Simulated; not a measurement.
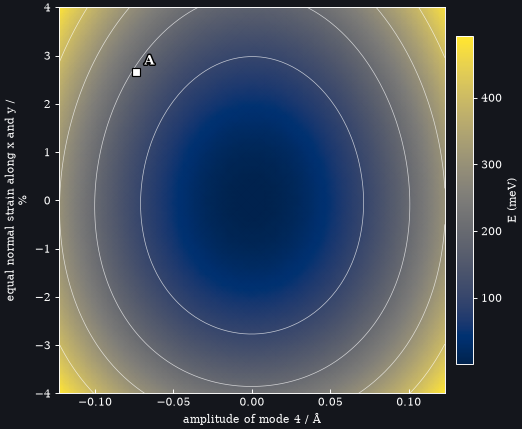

BN (R3m, No. 160; 2 atoms in the cell). 
- The energy is mapped over a normal mode and a strain (zone-centre modes of the 2-atom cell of this scan).
- First axis: amplitude of mode 4 (748 cm⁻¹), largest displacement in the unstrained cell. Second axis: equal normal strain along x and y.
- Nothing is relaxed (the pattern is fixed in fractional coordinates).
- The scan uses an 11 × 7 grid.
- Points are written as (first, second).
- All energies are given in meV per cell relative to the lowest grid point.
- Computed with DFT PBE+D3(BJ), scalar-relativistic, plane waves, PAW. Settings: cutoff 520 eV, k-mesh 12×12×12, gaussian smearing 0.05 eV, no spin polarisation.

In the figure: a smooth colour map with a few white contour lines, the point A. Between grid points the surface is interpolated.

Which way does the force act at A, and how strong is it?

Answer. A, at (−0.074 Å, 2.67 %), is not a stationary point. The computed force is 3000 meV for each Å towards larger values of the first coordinate and 59 meV for each 1 % towards smaller values of the second coordinate.

PAW datasets: the set soft_1.

Timing: the run behind this (2 atoms in its input) needed 4.2 min of wall time on one thread of Intel Xeon Platinum 8488C (Sapphire Rapids). Launch command: `dft run input.yaml --threads 1 --pin off --max-ram 2048MiB --backend cpu --events-out ev --progress --plain --runs-dir out`. The host was shared with other jobs. The program was a development build.
